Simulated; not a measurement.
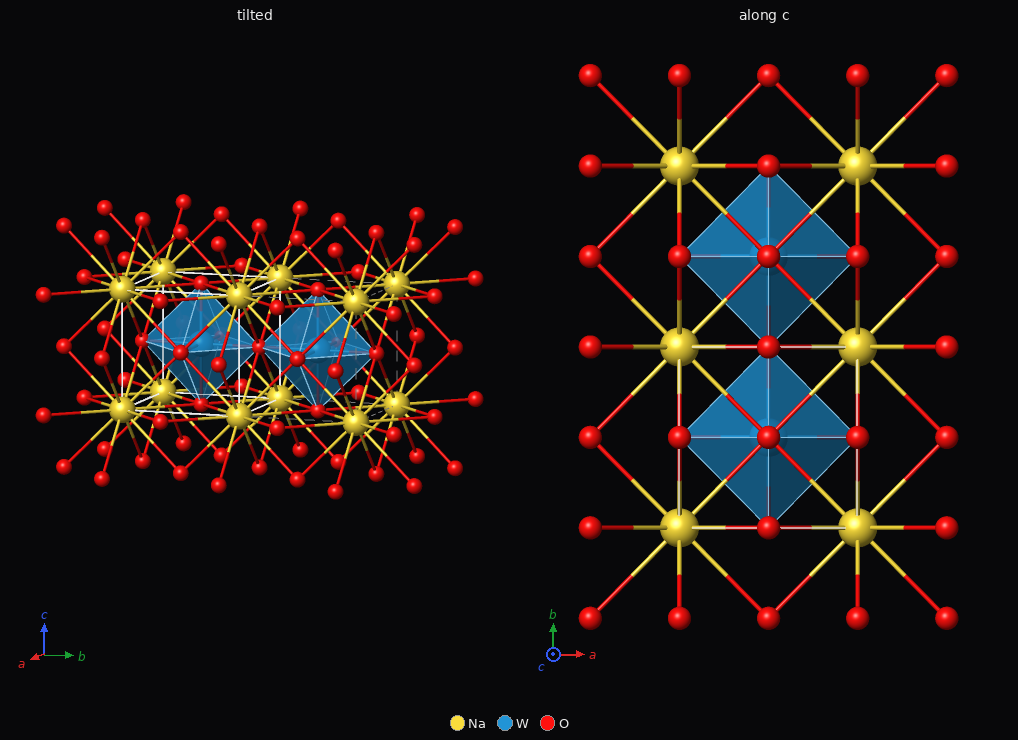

Structure drawing (polyhedral), viewed slightly off an axis and along the c axis. A 1×2×1 array of cells is drawn; the unit cell has the solid edges. Some neighbours outside the box are added.

This is NaWO3. Strictly the space group is P4/mmm (No. 123, within 0.01 Å). It is a distorted form of a primitive cubic structure, space group Pm-3m (No. 221) within 0.25 Å: cubic perovskite. Cell content 1 Na, 1 W, 3 O; Z = 1. The polyhedra are WO6 octahedra; they share corners. The Na atoms are each bonded to twelve O in a cuboctahedral arrangement. Each W atom is coordinated by six O in an octahedral arrangement. Each O is bonded to four Na and two W in a distorted octahedral arrangement. The bonds build a three-dimensional framework.

Its origin is a structure as deposited in the Crystallography Open Database. The cell was then strained or its atoms displaced on purpose. A calculation with the program used it as input.

At this level of theory the cell isn't at rest (compressed, at 7 GPa), so its distances can differ from those at equilibrium, the more so the softer the solid.

The PBE single point behind this (5 atoms in its input) took 18 s of wall time on one thread (processor not recorded). Command: `dft run input.yaml --threads 1 --pin off --max-ram 1228MiB --backend cpu --events-out ev --progress --plain --runs-dir out`. The program was a development build.
